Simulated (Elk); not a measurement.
The coordinates of a crystal:

```cif
data_structure
_symmetry_space_group_name_H-M 'P m -3 m'
_symmetry_Int_Tables_number 221
_cell_length_a 3.6920
_cell_length_b 3.6920
_cell_length_c 3.6920
_cell_angle_alpha 90.000
_cell_angle_beta 90.000
_cell_angle_gamma 90.000
_cell_volume 50.33
loop_
_atom_site_label
_atom_site_type_symbol
_atom_site_symmetry_multiplicity
_atom_site_Wyckoff_symbol
_atom_site_fract_x
_atom_site_fract_y
_atom_site_fract_z
_atom_site_occupancy
Pr1 Pr 1 a 0.00000 0.00000 0.00000 1
Zn1 Zn 1 b 0.50000 0.50000 0.50000 1
```

What would you see if this were drawn?

Answer. The formula is PrZn. The structure has Pm-3m (No. 221) symmetry and a primitive cubic lattice. This arrangement goes by the name caesium chloride (CsCl, B2) type. One cell contains 1 Pr, 1 Zn, 2 atoms in all. The coordination shell of Pr holds eight Zn in a cubic arrangement at 3.20 Å. The Zn atoms are each bonded to eight Pr in a cubic arrangement at 3.20 Å. The bonds build a three-dimensional framework.

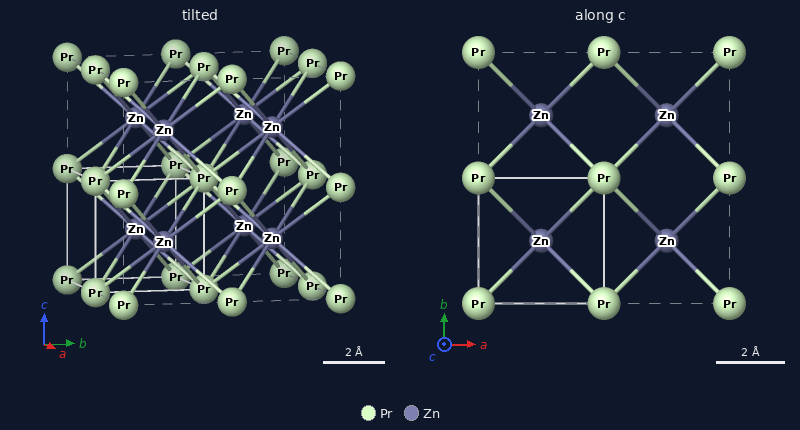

Ball-and-stick drawing of the structure, looking slightly off an axis and along the c axis. The solid frame is a single conventional unit cell within a 2×2×2 block.

The initial geometry was a structure as deposited in the Crystallography Open Database. Earlier steps of the study may have refined or changed the cell and positions. It was set up as input for a calculation with Elk.

The Elk run behind this (2 atoms in its input) lasted 0.02 s of wall time on one thread (processor not recorded). Command: `OMP_NUM_THREADS=1 elk`.
